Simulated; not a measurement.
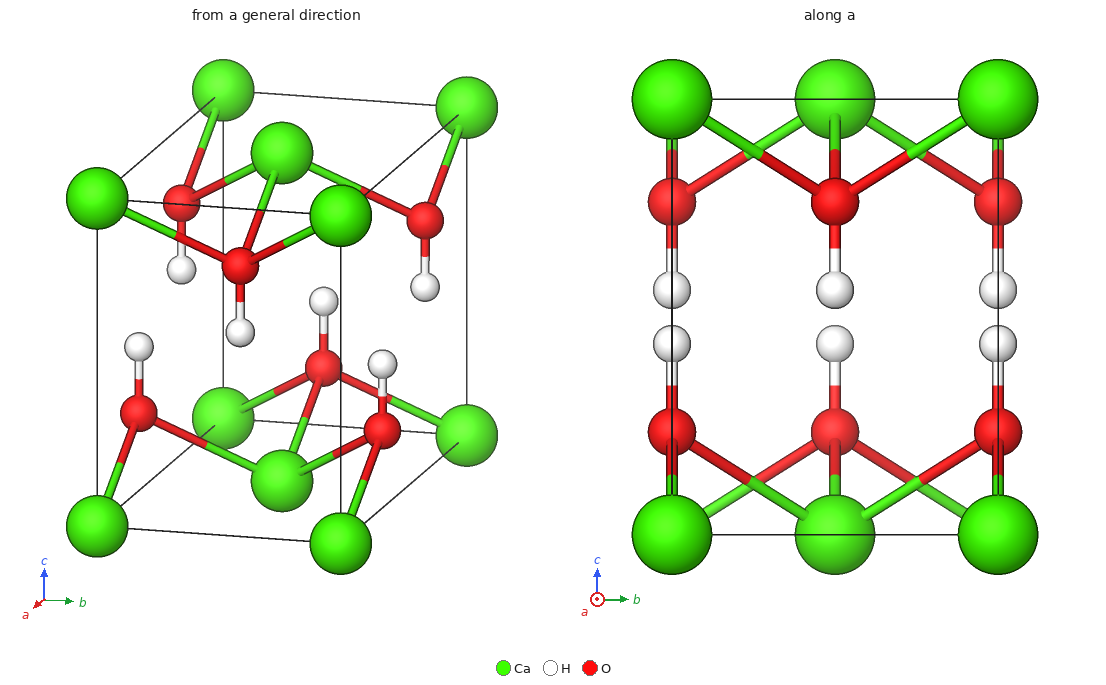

Crystal structure, ball-and-stick style, seen from a general direction and along the a axis. The conventional unit cell is drawn as a box.

Sticks mark Ca–O up to 2.99 Å, H–O up to 1.27 Å (cut-off distances).

**What composition does the cell have?**

CaH2O2. The cell holds 2 Ca, 4 H, 4 O, counting shared atoms by their share.

**Identify the Bravais lattice.**

Base-centred monoclinic.

**Which atoms are bonded to H?**

Each H has one O.

**What is O bonded to?**

Three Ca and one H in a distorted tetrahedral arrangement.

**What kind of network do the bonds form?**

The contacts within bonding distance build CaH2O2 layers parallel to (001).

The model was built from a structure based on an entry of the Crystallography Open Database. The cell was then strained or its atoms displaced on purpose. It was the input of a calculation with the program.

The HSE06 single point behind this (5 atoms in its input) took 42 s on 4 threads of Arm Neoverse V1, with a peak memory of 1.5 GiB. The host was shared, so the time is rough. The program was a development build.
